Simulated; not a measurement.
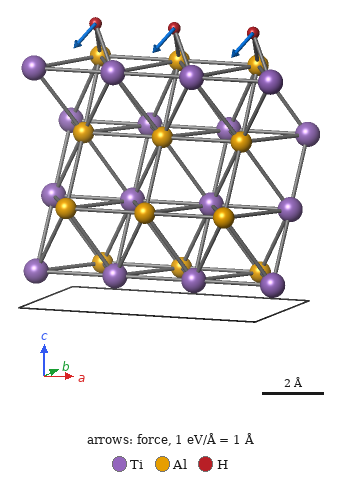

Starting geometry of a slab of composition Ti4Al4H (cut from the P4/mmm phase) with the computed forces as blue arrows. The picture is a ball-and-stick view of the 3 × 1 repeat of the cell, outlined in the plane, without the vacuum, seen slightly off an axis.

Case: H over the place (1/6, 4/6) of the surface cell, its height relaxed. The slab is the (1 0 1) face of TiAl with H on it. 8 atoms are held fixed.

These are results of DFT PBEsol, scalar-relativistic, plane waves, PAW, not measurements.

The input:
```yaml
crystal:
  lattice:
    - [2.7951585985, 0.0, 0.0]
    - [0.0, 4.9116531041, 0.0]
    - [0.0, 0.0, 25.895185751]
  atoms:
    - { symbol: Ti, position: [0.0, 0.3238601685, 0.3282463421] }
    - { symbol: Al, position: [0.5, 0.8238601685, 0.3282463421] }
    - { symbol: Ti, position: [0.0, 0.6477203369, 0.4170039696] }
    - { symbol: Al, position: [0.5, 0.1477203369, 0.4170039696] }
    - { symbol: Ti, position: [0.0, 0.9714622164, 0.5052707184] }
    - { symbol: Al, position: [0.5, 0.4712922267, 0.5060950249] }
    - { symbol: Ti, position: [0.0, 0.2846919189, 0.5916210053] }
    - { symbol: Al, position: [0.5, 0.7827906297, 0.596752324] }
    - { symbol: H, position: [0.6666666667, 1.4494572964, 0.6484993944] }
basis:
  ecutwfc: 420
kpoints:
  mp_grid: { grid: [10, 6, 1] }
hamiltonian:
  xc: pbesol
scf:
  occupations: { method: gaussian, width: 0.1 }
output:
  forces: true
  eigenvalues: true
  write_density: true
  write_potential: true
  elf: true
  volumetric_format: npy
relax:
  adjacent_minimum: "off"
  f_tol: 0.02
  max_steps: 25
  constraints: [{ sites: [0, 1, 2, 3, 4, 5, 6, 7] }, { site: 8, fix: xy }]
efield:
  axis: 3
  dipole_correction: true
  ramp_width: 0.04
```

Command:
```bash
dft run input.yaml --threads 1 --pin off --max-ram 2560MiB --backend cpu --events-out ev --progress --plain --runs-dir out
```

Question: What follows when this structure is relaxed?

Answer: It isn't relaxed: the largest force vector, on H9, is 1.16 eV/Å. The final displacements follow the starting forces only in part (cosine between the two patterns 0.75). Over 2 accepted moves (3 points after the start) the energy falls by 91.8 meV per cell of the calculation. Largest force component left free by the constraints: 0.87 eV/Å at the start, 0.0029 eV/Å at the end. 1 step only repeated the SCF at the same geometry. H9 moves most: 0.20 Å along the normal (−c). Al and Ti stay in place. The lattice vectors keep their values. Some distances before and after: Ti7–H9 1.922 → 1.773 Å, Al8–H9 2.166 → 2.049 Å.

Limits of the set-up: the periodic images lie only 2.8 Å apart, so the values are limited by the cell's size.

Timing: the PBEsol relaxation behind this (9 atoms in its input) took 92 s of wall time on one thread of Intel Xeon 6975P-C (Granite Rapids), with a peak memory of 0.75 GiB. The host was shared with other jobs. The program was a development build.
